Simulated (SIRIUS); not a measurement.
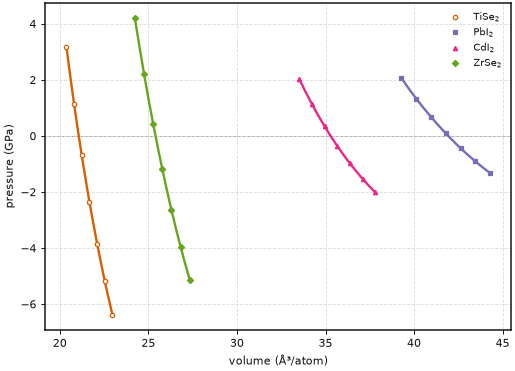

The plot gives the computed pressure against volume, with one curve for each compound, for CdI₂, PbI₂, TiSe₂ and ZrSe₂ (all in space group P-3m1 (No. 164)).

Computed with SIRIUS 7.12.0: plane-wave DFT, no spin polarisation; energies at scaled volumes of the given cell, shape and fractions fixed, counted from the fit's minimum, third-order Birch-Murnaghan fit. Level: PBEsol.

occupations Fermi–Dirac; smearing width 0.05 eV; potentials dojo sr pbesol 0.4.1 standard.

Settings that differ: TiSe2: density cutoff 4710 eV, wave cutoff 1180 eV, k mesh 9×9×5; PbI2: density cutoff 3840 eV, wave cutoff 960 eV, k mesh 7×7×4; CdI2: density cutoff 5550 eV, wave cutoff 1390 eV, k mesh 7×7×4; ZrSe2: density cutoff 4710 eV, wave cutoff 1180 eV, k mesh 8×8×5.

### Order the curves by fitted equilibrium volume, smallest first.

TiSe₂ 21.070, ZrSe₂ 25.402, CdI₂ 35.307, PbI₂ 41.928 Å³/atom.

### Order the curves by fitted bulk modulus, smallest first.

PbI₂ 27.3, CdI₂ 34.6, ZrSe₂ 81.4, TiSe₂ 88.2 GPa.

Note: spin-orbit coupling left out, heavy elements (PbI2); the atomic fractions, and in a volume scan the shape, are frozen while scaling, which makes layered, chain and framework solids too stiff.

The computed values:

TiSe₂:
```tsv
volume (Å³/atom)	pressure (GPa)
20.37	3.18
20.80	1.14
21.24	-0.70
21.67	-2.35
22.10	-3.84
22.54	-5.18
22.97	-6.38
```

PbI₂:
```tsv
volume (Å³/atom)	pressure (GPa)
39.28	2.07
40.12	1.33
40.95	0.68
41.79	0.09
42.62	-0.44
43.46	-0.91
44.30	-1.33
```

CdI₂:
```tsv
volume (Å³/atom)	pressure (GPa)
33.52	2.02
34.24	1.13
34.95	0.34
35.66	-0.36
36.38	-0.98
37.09	-1.53
37.80	-2.01
```

ZrSe₂:
```tsv
volume (Å³/atom)	pressure (GPa)
24.24	4.20
24.75	2.22
25.27	0.43
25.78	-1.18
26.30	-2.64
26.82	-3.95
27.33	-5.13
```

Cost: 4 timed runs behind this (PBEsol equation of state; inputs of 3 atoms) took 3 to 8.2 min of wall time each, on 4 threads of Intel Xeon 6975P-C (Granite Rapids). The hosts were shared, so the times are rough.
